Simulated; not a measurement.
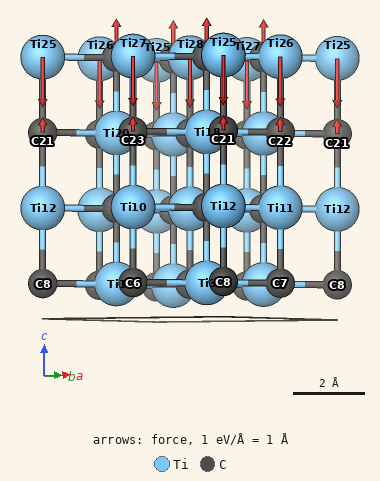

Starting geometry of a slab of composition TiC (cut from the Fm-3m phase) with the computed forces as red arrows. Style: ball-and-stick. Shown: the cell of the calculation, outlined in the plane, without the vacuum, from a free direction.

Case: clean slab, lower planes held. The slab is the (1 0 0) face of TiC. 16 atoms are held fixed.

Level of theory: DFT PBE+D3(BJ), scalar-relativistic, plane waves, PAW.

The input:
```yaml
crystal:
  lattice:
    - [6.0686302234, 0.0, 0.0]
    - [0.0, 6.0686302234, 0.0]
    - [0.0, 0.0, 22.4367543752]
  atoms:
    - { symbol: Ti, position: [0.25, 0.25, 0.3565578098] }
    - { symbol: Ti, position: [0.25, 0.75, 0.3565578098] }
    - { symbol: Ti, position: [0.75, 0.25, 0.3565578098] }
    - { symbol: Ti, position: [0.75, 0.75, 0.3565578098] }
    - { symbol: C, position: [0.5, 0.5, 0.3565578098] }
    - { symbol: C, position: [0.5, 0.0, 0.3565578098] }
    - { symbol: C, position: [0.0, 0.5, 0.3565578098] }
    - { symbol: C, position: [0.0, 0.0, 0.3565578098] }
    - { symbol: Ti, position: [0.5, 0.5, 0.4521859366] }
    - { symbol: Ti, position: [0.5, 0.0, 0.4521859366] }
    - { symbol: Ti, position: [0.0, 0.5, 0.4521859366] }
    - { symbol: Ti, position: [0.0, 0.0, 0.4521859366] }
    - { symbol: C, position: [0.75, 0.75, 0.4521859366] }
    - { symbol: C, position: [0.75, 0.25, 0.4521859366] }
    - { symbol: C, position: [0.25, 0.75, 0.4521859366] }
    - { symbol: C, position: [0.25, 0.25, 0.4521859366] }
    - { symbol: Ti, position: [0.75, 0.75, 0.5478140634] }
    - { symbol: Ti, position: [0.75, 0.25, 0.5478140634] }
    - { symbol: Ti, position: [0.25, 0.75, 0.5478140634] }
    - { symbol: Ti, position: [0.25, 0.25, 0.5478140634] }
    - { symbol: C, position: [0.0, 0.0, 0.5478140634] }
    - { symbol: C, position: [0.0, 0.5, 0.5478140634] }
    - { symbol: C, position: [0.5, 0.0, 0.5478140634] }
    - { symbol: C, position: [0.5, 0.5, 0.5478140634] }
    - { symbol: Ti, position: [0.0, 0.0, 0.6434421902] }
    - { symbol: Ti, position: [0.0, 0.5, 0.6434421902] }
    - { symbol: Ti, position: [0.5, 0.0, 0.6434421902] }
    - { symbol: Ti, position: [0.5, 0.5, 0.6434421902] }
    - { symbol: C, position: [0.25, 0.25, 0.6434421902] }
    - { symbol: C, position: [0.25, 0.75, 0.6434421902] }
    - { symbol: C, position: [0.75, 0.25, 0.6434421902] }
    - { symbol: C, position: [0.75, 0.75, 0.6434421902] }
basis:
  ecutwfc: 420
kpoints:
  mp_grid: { grid: [3, 3, 1] }
hamiltonian:
  xc: pbe
  dispersion: d3bj
scf:
  occupations: { method: gaussian, width: 0.1 }
output:
  forces: true
  eigenvalues: true
  write_density: true
  write_potential: true
  elf: true
  volumetric_format: npy
relax:
  adjacent_minimum: "off"
  f_tol: 0.03
  max_steps: 70
  constraints: [{ sites: [0, 1, 2, 3, 4, 5, 6, 7, 8, 9, 10, 11, 12, 13, 14, 15] }]
efield:
  axis: 3
  dipole_correction: true
  ramp_width: 0.04
```

Launched with:
```bash
dft run input.yaml --threads 4 --pin off --max-ram 12288MiB --backend cpu --events-out ev --progress --plain --runs-dir out
```

Is this structure relaxed? If not, where do the atoms go?

Answer. It isn't relaxed: the largest force vector, on Ti atoms, is 1.43 eV/Å. The atoms end up moving mostly along the starting forces (cosine between the two patterns 0.96). The largest moves, 0.072 Å, are those of Ti25, Ti26, Ti27 and Ti28. Ti25 goes along the normal (−c). Largest moves by element: Ti 0.072 Å, C 0.054 Å. The cell doesn't change. Among the contacts that change: Ti17–C32 2.146 → 2.221 Å, C21–Ti25 2.146 → 2.078 Å, Ti17–Ti25 3.034 → 2.999 Å, C13–Ti17 2.146 → 2.124 Å. Among the angles between lasting bonds that change: C29–Ti27–C32 180.0° → 173.3°, Ti25–C30–Ti28 180.0° → 173.3°, C23–Ti27–C29 90.0° → 93.4°. After 3 accepted moves (4 points after the start) the energy has fallen by 0.346 eV per cell of the calculation. The largest force component left free by the constraints goes from 1.4 to 0.014 eV/Å. 1 step only repeated the SCF at the same geometry.

Timing: a run of the PBE+D3(BJ) relaxation behind this (32 atoms in its input) took 76 s of wall time on 4 threads of Arm Neoverse V1, with a peak memory of 1.9 GiB. The host was shared, so the time is rough. The program was a development build.
